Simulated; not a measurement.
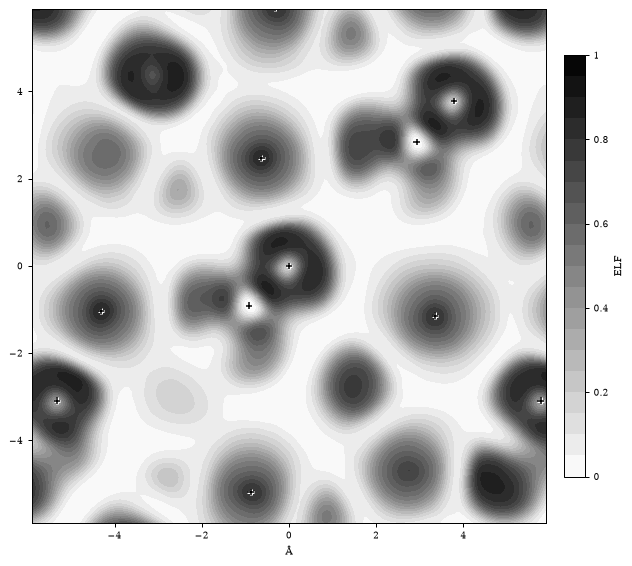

The electron localisation function on a plane through atoms (crosses mark nuclei in the plane).

Level of theory: DFT, r2SCAN, plane-wave PAW, default files, scalar-relativistic.

Candidates:
A. LuH$_{3}$O$_{3}$, a = 6.23 Å, b = 6.23 Å, c = 3.46 Å, α = 90.00°, β = 90.00°, γ = 120.00°. Space group P6₃/m; a cell that goes back to a database of computed crystals (as listed there, or changed since), not necessarily the ambient phase; not relaxed (largest force 0.5 eV/Å); computed pressure about −2 GPa in this cell.
B. Ag$_{2}$CO$_{3}$, a = 9.28 Å, b = 9.28 Å, c = 6.08 Å, α = 90.00°, β = 90.00°, γ = 120.00°. Space group P31c; a cell that goes back to a database of computed crystals (as listed there, or changed since), not necessarily the ambient phase.

**Which candidate gave the map?**

Candidate B: Ag$_{2}$CO$_{3}$ on the (111) plane of the conventional cell, which holds Ag, C and O. C–O (1.29 Å): the ELF peaks at about 0.85 between the atoms (inside overlapping PAW spheres, so only a guide); a polar covalent bond. Ag–O (2.29 Å): the ELF peaks at about 0.85 in the valence shell of O, 0.6 Å from its nucleus, and drops to about 0.05 between the two atoms: no shared electron pair shows on this line.

Of two timed runs behind this (inputs of 14 to 36 atoms), the shorter took 34 s of wall time and the longer 7.6 min, on one thread of Arm Neoverse V2 (where recorded). Launch command of the longer: `dft run input.yaml --threads 1 --pin off --max-ram 3072MiB --backend cpu --events-out ev --progress --plain --runs-dir out`. Some hosts were shared, and the program was a development build.
